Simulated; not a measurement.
C24H: geometry relaxation (part 3 of 3)

The same run, continued: C24H (slab, 25 atoms in the cell); DFT PBE+D3(BJ), scalar-relativistic, plane waves, PAW, no spin polarisation; cutoff 420 eV, 6×6×1 k-mesh, Gaussian smearing of 0.1 eV. The structure derives from a Materials Project entry. The input holds or restrains some coordinates.

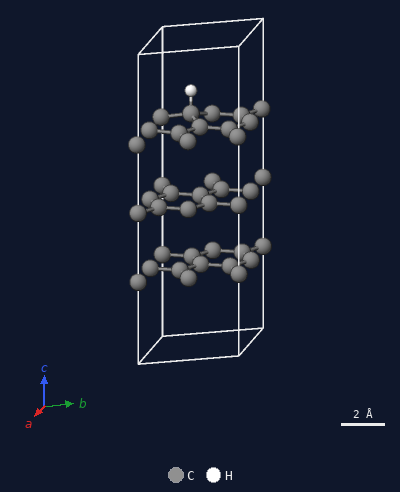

The geometry at step 7 of the log (ball-and-stick view of the cell of the calculation, with the vacuum cut short, seen slightly off an axis).

## Trajectory as extended XYZ, continued
```
25
Lattice="4.9299 0.0000 0.0000 -2.4650 4.2695 0.0000 0.0000 0.0000 25.7442" Properties=species:S:1:pos:R:3:forces:R:3 step=4 energy=-6039.61934
C     0.0000    0.0000    8.5000    0.0006  -0.0015   0.0104
C    -1.2325    2.1347    8.5000   -0.0003   0.0002   0.0091
C     2.4650    0.0000    8.5000    0.0007  -0.0004   0.0091
C     1.2325    2.1347    8.5000    0.0016   0.0002   0.0104
C     0.0000    1.4232    8.5000   -0.0008   0.0005  -0.0113
C    -1.2325    3.5579    8.5000   -0.0005   0.0000  -0.0131
C     2.4650    1.4232    8.5000   -0.0002   0.0004  -0.0131
C     1.2325    3.5579    8.5000   -0.0005   0.0003  -0.0129
C     0.0119   -0.0072   11.8649   -0.0065   0.0086   0.0032
C    -1.2208    2.1280   11.8631    0.0065  -0.0038   0.0118
C     2.4769   -0.0069   11.8625   -0.0075   0.0044   0.0227
C     1.2447    2.1280   11.8649   -0.0108   0.0013   0.0032
C     1.2448    0.7045   11.8641   -0.0067   0.0039  -0.0054
C     0.0116    2.8397   11.8640    0.0138  -0.0085  -0.0161
C     3.7090    0.7048   11.8640    0.0142  -0.0077  -0.0161
C     2.4773    2.8392   11.8642   -0.0153   0.0088  -0.0386
C     0.0182   -0.0539   15.1092    0.1533   0.4873   0.0270
C    -1.2403    2.1392   15.2163    0.6931  -0.4002  -0.1137
C     2.4781   -0.0076   15.1979    0.3248  -0.1875   0.0513
C     1.2882    2.1459   15.1092   -0.3454  -0.3764   0.0270
C     0.0251    1.4087   15.3927    1.0034  -0.5793   0.1338
C    -1.2086    3.5329   15.1663   -0.4369   0.3203  -0.1741
C     2.4985    1.4150   15.1663   -0.4958   0.2183  -0.1741
C     1.2634    3.5400   15.1486   -0.1254   0.0724  -0.2831
H     0.3150    1.2413   16.4707   -0.7595   0.4385   0.5447
25
Lattice="4.9299 0.0000 0.0000 -2.4650 4.2695 0.0000 0.0000 0.0000 25.7442" Properties=species:S:1:pos:R:3:forces:R:3 step=5 energy=-6039.79877
C     0.0000    0.0000    8.5000    0.0004  -0.0016   0.0083
C    -1.2325    2.1347    8.5000   -0.0005   0.0003   0.0073
C     2.4650    0.0000    8.5000    0.0006  -0.0003   0.0074
C     1.2325    2.1347    8.5000    0.0016   0.0005   0.0083
C     0.0000    1.4232    8.5000   -0.0009   0.0005  -0.0111
C    -1.2325    3.5579    8.5000   -0.0006   0.0000  -0.0129
C     2.4650    1.4232    8.5000   -0.0003   0.0005  -0.0129
C     1.2325    3.5579    8.5000   -0.0005   0.0003  -0.0130
C     0.0130   -0.0078   11.8620    0.0020   0.0040  -0.0077
C    -1.2196    2.1273   11.8606    0.0001   0.0000  -0.0006
C     2.4780   -0.0075   11.8616   -0.0020   0.0012  -0.0017
C     1.2457    2.1274   11.8620   -0.0025  -0.0038  -0.0077
C     1.2459    0.7038   11.8620   -0.0098   0.0056  -0.0111
C     0.0129    2.8390   11.8608    0.0091  -0.0038  -0.0038
C     3.7103    0.7041   11.8608    0.0078  -0.0059  -0.0038
C     2.4783    2.8386   11.8585   -0.0094   0.0054  -0.0045
C     0.0349   -0.0574   15.1061    0.2019   0.3108   0.1782
C    -1.2151    2.1247   15.1758    0.3011  -0.1739  -0.0831
C     2.4953   -0.0175   15.1842    0.2831  -0.1634  -0.0086
C     1.2997    2.1332   15.1061   -0.1682  -0.3302   0.1782
C     0.0495    1.3946   15.4447    0.2246  -0.1297   0.1471
C    -1.1984    3.5259   15.1388   -0.2041   0.0948  -0.0534
C     2.5097    1.4096   15.1388   -0.1841   0.1294  -0.0534
C     1.2762    3.5326   15.1135   -0.1095   0.0632   0.0175
H     0.1746    1.3223   16.5792   -0.3379   0.1951  -0.2563
25
Lattice="4.9299 0.0000 0.0000 -2.4650 4.2695 0.0000 0.0000 0.0000 25.7442" Properties=species:S:1:pos:R:3:forces:R:3 step=6 energy=-6039.82743
C     0.0000    0.0000    8.5000    0.0003  -0.0013   0.0007
C    -1.2325    2.1347    8.5000   -0.0006   0.0003   0.0004
C     2.4650    0.0000    8.5000    0.0004  -0.0002   0.0001
C     1.2325    2.1347    8.5000    0.0013   0.0004   0.0007
C     0.0000    1.4232    8.5000   -0.0006   0.0004  -0.0226
C    -1.2325    3.5579    8.5000   -0.0007   0.0001  -0.0242
C     2.4650    1.4232    8.5000   -0.0004   0.0005  -0.0242
C     1.2325    3.5579    8.5000   -0.0003   0.0002  -0.0242
C     0.0137   -0.0082   11.8143    0.0024   0.0054   0.0082
C    -1.2189    2.1269   11.8138    0.0049  -0.0029   0.0131
C     2.4787   -0.0079   11.8141    0.0030  -0.0017   0.0159
C     1.2465    2.1269   11.8143   -0.0035  -0.0048   0.0082
C     1.2465    0.7035   11.8137   -0.0103   0.0059   0.0318
C     0.0137    2.8385   11.8138    0.0048  -0.0041   0.0261
C     3.7111    0.7036   11.8138    0.0060  -0.0021   0.0261
C     2.4789    2.8383   11.8115   -0.0058   0.0033   0.0337
C     0.0548   -0.0623   15.1951    0.0702   0.2396   0.1401
C    -1.2003    2.1162   15.2133    0.1498  -0.0865  -0.0318
C     2.5184   -0.0309   15.2524    0.1296  -0.0748   0.0163
C     1.3139    2.1184   15.1951   -0.1724  -0.1806   0.1401
C     0.0559    1.3909   15.5290    0.1451  -0.0838   0.1501
C    -1.1829    3.5189   15.2009   -0.0871   0.1396  -0.0342
C     2.5235    1.3997   15.2009   -0.1645   0.0057  -0.0342
C     1.2955    3.5215   15.1927   -0.0702   0.0405  -0.0035
H     0.0676    1.3841   16.6770   -0.0007   0.0004  -0.4190
25
Lattice="4.9299 0.0000 0.0000 -2.4650 4.2695 0.0000 0.0000 0.0000 25.7442" Properties=species:S:1:pos:R:3:forces:R:3 step=7 energy=-6039.80699 accepted=F
C     0.0000    0.0000    8.5000    0.0010  -0.0016   0.0092
C    -1.2325    2.1347    8.5000   -0.0002   0.0001   0.0092
C     2.4650    0.0000    8.5000    0.0008  -0.0005   0.0087
C     1.2325    2.1347    8.5000    0.0019   0.0000   0.0092
C     0.0000    1.4232    8.5000   -0.0008   0.0005  -0.0122
C    -1.2325    3.5579    8.5000   -0.0011   0.0006  -0.0137
C     2.4650    1.4232    8.5000   -0.0010   0.0007  -0.0137
C     1.2325    3.5579    8.5000   -0.0008   0.0005  -0.0134
C     0.0154   -0.0087   11.8625   -0.0078  -0.0325   0.0303
C    -1.2170    2.1258   11.8589   -0.0268   0.0155   0.0651
C     2.4803   -0.0089   11.8620   -0.0035   0.0020   0.0284
C     1.2477    2.1257   11.8625    0.0243   0.0230   0.0303
C     1.2474    0.7029   11.8656    0.0483  -0.0279  -0.0464
C     0.0157    2.8372   11.8619   -0.0220   0.0305  -0.0167
C     3.7132    0.7026   11.8619   -0.0374   0.0037  -0.0167
C     2.4800    2.8376   11.8631    0.0250  -0.0144  -0.0569
C     0.0579   -0.0532   15.2085   -0.0464  -0.7091  -0.4887
C    -1.1945    2.1128   15.1746   -0.4690   0.2708  -0.0378
C     2.5246   -0.0344   15.2425   -0.1959   0.1131  -0.1244
C     1.3075    2.1112   15.2085    0.5909   0.3947  -0.4887
C     0.0619    1.3874   15.4745   -0.4217   0.2435   0.2168
C    -1.1841    3.5259   15.1823    0.1408  -0.3901   0.1333
C     2.5169    1.3973   15.1823    0.4083   0.0731   0.1333
C     1.2967    3.5208   15.1911    0.0735  -0.0424   0.1852
H     0.0607    1.3881   16.5929   -0.0797   0.0460   0.4628
25
Lattice="4.9299 0.0000 0.0000 -2.4650 4.2695 0.0000 0.0000 0.0000 25.7442" Properties=species:S:1:pos:R:3:forces:R:3 step=8 energy=-6039.84007
C     0.0000    0.0000    8.5000    0.0006  -0.0014   0.0073
C    -1.2325    2.1347    8.5000   -0.0003   0.0002   0.0071
C     2.4650    0.0000    8.5000    0.0006  -0.0003   0.0067
C     1.2325    2.1347    8.5000    0.0015   0.0002   0.0073
C     0.0000    1.4232    8.5000   -0.0008   0.0005  -0.0133
C    -1.2325    3.5579    8.5000   -0.0009   0.0003  -0.0149
C     2.4650    1.4232    8.5000   -0.0007   0.0006  -0.0149
C     1.2325    3.5579    8.5000   -0.0006   0.0004  -0.0149
C     0.0152   -0.0090   11.8544   -0.0011   0.0011   0.0046
C    -1.2175    2.1261   11.8543    0.0008  -0.0005   0.0047
C     2.4802   -0.0088   11.8545   -0.0010   0.0006   0.0070
C     1.2479    2.1261   11.8544   -0.0015   0.0004   0.0046
C     1.2479    0.7027   11.8544    0.0010  -0.0006   0.0076
C     0.0152    2.8376   11.8541    0.0019  -0.0007   0.0065
C     3.7126    0.7027   11.8541    0.0015  -0.0013   0.0065
C     2.4802    2.8375   11.8519    0.0002  -0.0001   0.0091
C     0.0569   -0.0608   15.1887   -0.0012   0.0404   0.0082
C    -1.1992    2.1155   15.1900    0.0235  -0.0135  -0.0045
C     2.5217   -0.0328   15.2404    0.0037  -0.0021  -0.0019
C     1.3136    2.1158   15.1887   -0.0356  -0.0192   0.0082
C     0.0572    1.3901   15.5052    0.0088  -0.0051  -0.0298
C    -1.1828    3.5205   15.1867    0.0020   0.0030  -0.0050
C     2.5222    1.3988   15.1867   -0.0016  -0.0033  -0.0050
C     1.2967    3.5208   15.1864    0.0003  -0.0002  -0.0028
H     0.0590    1.3891   16.6359   -0.0011   0.0006   0.0117
25
Lattice="4.9299 0.0000 0.0000 -2.4650 4.2695 0.0000 0.0000 0.0000 25.7442" Properties=species:S:1:pos:R:3:forces:R:3 step=9 energy=-6039.84061
C     0.0000    0.0000    8.5000    0.0007  -0.0015   0.0094
C    -1.2325    2.1347    8.5000   -0.0002   0.0001   0.0093
C     2.4650    0.0000    8.5000    0.0007  -0.0004   0.0089
C     1.2325    2.1347    8.5000    0.0017   0.0001   0.0094
C     0.0000    1.4232    8.5000   -0.0010   0.0006  -0.0101
C    -1.2325    3.5579    8.5000   -0.0010   0.0004  -0.0116
C     2.4650    1.4232    8.5000   -0.0009   0.0007  -0.0116
C     1.2325    3.5579    8.5000   -0.0008   0.0004  -0.0115
C     0.0168   -0.0099   11.8709    0.0002   0.0005   0.0008
C    -1.2158    2.1251   11.8707    0.0002  -0.0001   0.0010
C     2.4818   -0.0097   11.8714    0.0000   0.0000  -0.0027
C     1.2495    2.1252   11.8709   -0.0003  -0.0004   0.0008
C     1.2495    0.7018   11.8709    0.0002  -0.0001   0.0026
C     0.0168    2.8367   11.8705    0.0005  -0.0004   0.0036
C     3.7142    0.7018   11.8705    0.0006  -0.0002   0.0036
C     2.4818    2.8366   11.8685    0.0005  -0.0003   0.0004
C     0.0562   -0.0597   15.1899    0.0004  -0.0037  -0.0018
C    -1.1997    2.1158   15.1898   -0.0048   0.0028  -0.0026
C     2.5211   -0.0324   15.2407   -0.0013   0.0008   0.0024
C     1.3123    2.1159   15.1899    0.0034   0.0015  -0.0018
C     0.0564    1.3906   15.5051    0.0001   0.0000  -0.0035
C    -1.1836    3.5211   15.1871   -0.0002  -0.0006  -0.0004
C     2.5213    1.3992   15.1871    0.0004   0.0005  -0.0004
C     1.2960    3.5212   15.1874    0.0013  -0.0008   0.0006
H     0.0572    1.3901   16.6362   -0.0004   0.0002   0.0050
```

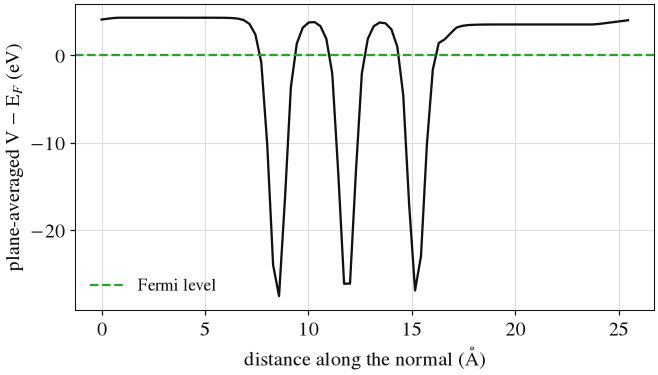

Plane average of the electrostatic potential energy of an electron across the cell, from the Fermi level. The vacuum level lies 3.52 eV above the Fermi level on the upper side and 4.29 eV on the lower.

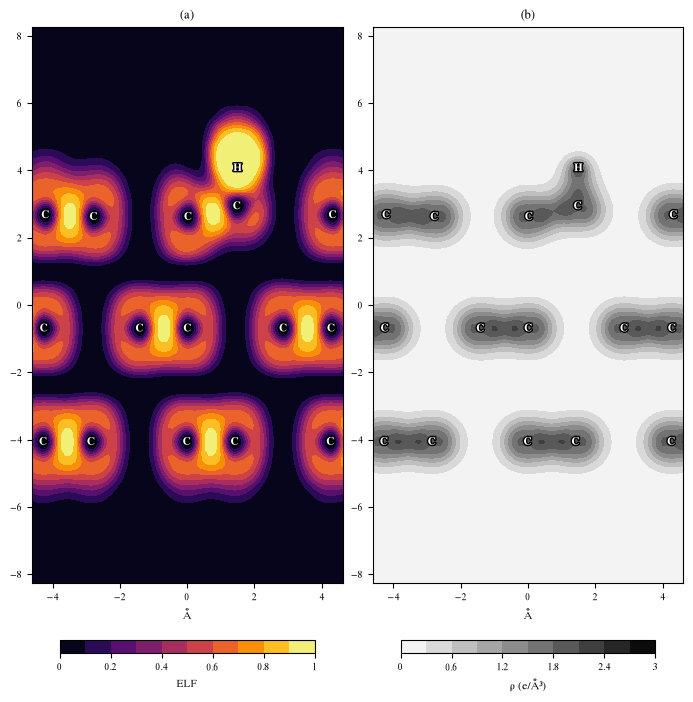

(a) electron localisation function; (b) valence electron density on the (110) plane of the calculation cell, a cut from vacuum to vacuum. The section cuts through C and H sites. C–C (1.42 Å): ρ at the midpoint is about 2 e/Å³; the ELF peaks at about 0.95 between the atoms (a covalent bond). C–C (1.48 Å): the density is about 1.8 e/Å³ at the midpoint; the ELF peaks at about 0.95 between the atoms (localised, shared-pair bonding). The density dies away to nearly zero in the vacuum. The plotted fields are those of the smooth pseudo-waves, so they aren't physical inside the PAW spheres.

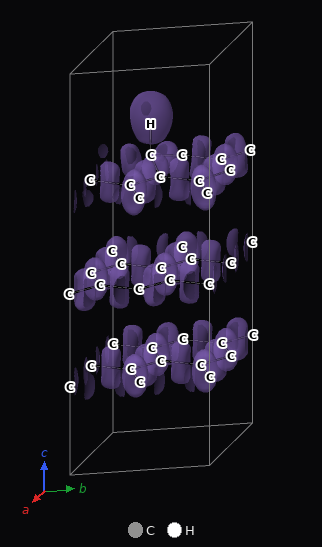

Isosurface of the ELF at 0.75 (purple), seen slightly off an axis. Core shells and regions of very low density are left out. Sticks mark near contacts. The ELF exceeds this value in 36 regions between bonded C–C atoms (shared pairs) and one region around a hydrogen nucleus, counted in one cell of 25 atoms.  Values along some short contacts: C–H (1.13 Å): the ELF climbs to about 1 towards the hydrogen; a covalent bond by its length. C–C (1.41 Å): the ELF peaks at about 0.95 between the atoms, which marks localised, shared-pair bonding.

## Results in brief

| quantity | value |
| --- | --- |
| outcome | converged under the restraints of the input |
| electrons treated | 97 |
| free energy | −6039.8406 eV |
| work function, top face | 3.52 eV |
| work function, bottom face | 4.29 eV |
| Fermi energy | 0.431 eV |
| gap on the k-point mesh | none (metallic) |
| final volume | 541.87 Å³ |
| work function (upper face) | 3.52 eV |
| largest force (length of the vector) at the end, held atoms and coordinates included | 0.012 eV/Å |
| hardware | 2 threads of Intel Xeon (Granite Rapids), 32 GiB of memory available, shared host |
| wall time | 2.5 min (CPU time 5 min) |
| peak memory | 1.1 GiB |

## Remarks

Warnings of the run: the exchange-correlation potential is rough where the density is thin.
